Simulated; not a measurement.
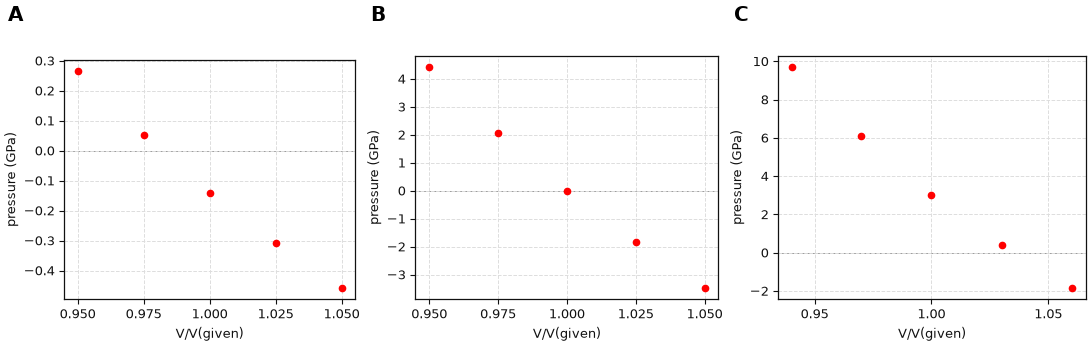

Each panel shows the pressure against V/V(given) for one of these solids: LuAs, Fm-3m (No. 225), 23.1 Å³/atom; LuSe, Fm-3m (No. 225), 21.7 Å³/atom; Na, P6_3/mmc (No. 194), 37.8 Å³/atom.

Method: periodic Kohn-Sham DFT of a crystal at fixed atoms, scaled to the stated factor times the given cell; pressure positive in compression, energy less spherical unpolarised free atoms. Level: PBE.

Question: Which panel belongs to which solid?

Answer: A is Na (pressure from −0.459 GPa to 0.266 GPa); B is LuAs (pressure from −3.480 GPa to 4.423 GPa); C is LuSe (pressure from −1.8 GPa to 9.7 GPa).

For LuAs, limits of the calculation: no spin-orbit coupling on heavy atoms.

For LuSe, limits of the calculation: no spin-orbit coupling on heavy atoms.

For Na, limits of the calculation: no gap: field gradients move with the k mesh; the atomic fractions, and in a volume scan the shape, are frozen while scaling, which makes layered, chain and framework solids too stiff.

Run times: 15 timed runs behind this (inputs of 2 atoms) took 3.2 to 33 s of wall time each (median 6.2 s), on one thread (processor not recorded). Launch command of the longest: `dft run input.yaml --threads 1 --pin off --max-ram 2048MiB --backend cpu --events-out ev --progress --plain --runs-dir out`. The program was a development build.
